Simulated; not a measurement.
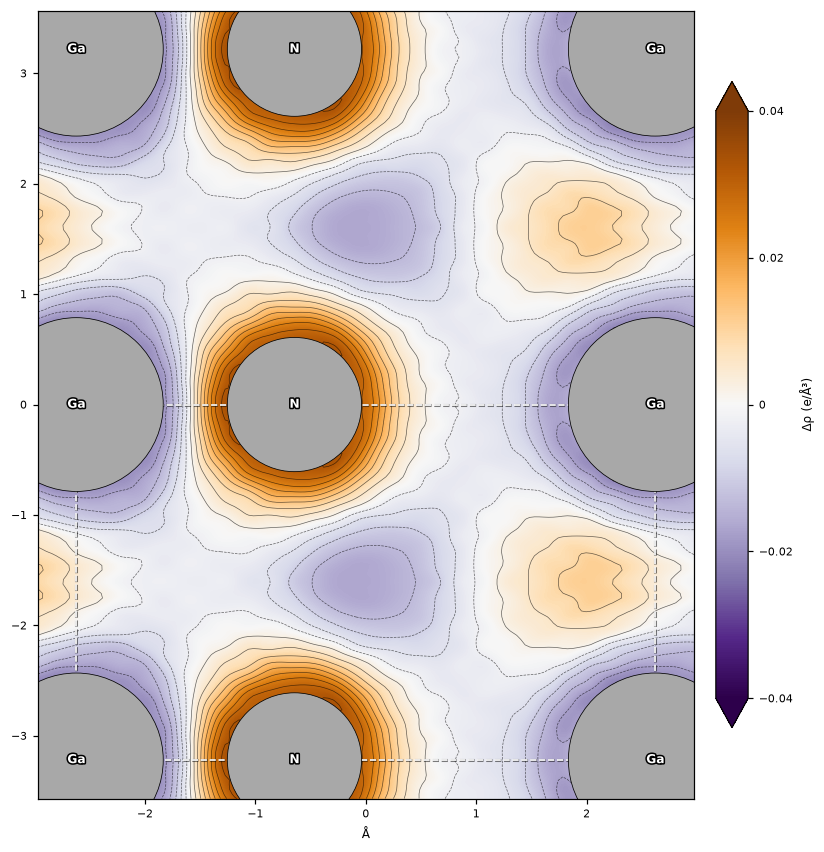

GaN. Difference of the valence pseudo-densities of two functionals at the same geometry, on the (11̄0) plane of the calculation cell: r2SCAN less LDA.

Both computed with an electronic-structure code (plane waves, PAW), on the same k-point mesh. Grey discs cover the atomic cores.

What does the difference map show?

Answer. Against LDA, r2SCAN gives less density around Ga (−0.013 e/Å³ on average at 1.0 Å from the nucleus) and more density around N (+0.024 e/Å³ on average at 0.8 Å from the nucleus).

Of two timed runs behind this, the shorter needed 75 s of wall time and the longer 86 s, on one thread of Intel Xeon Platinum 8375C (Ice Lake). Shared hosts; development build.
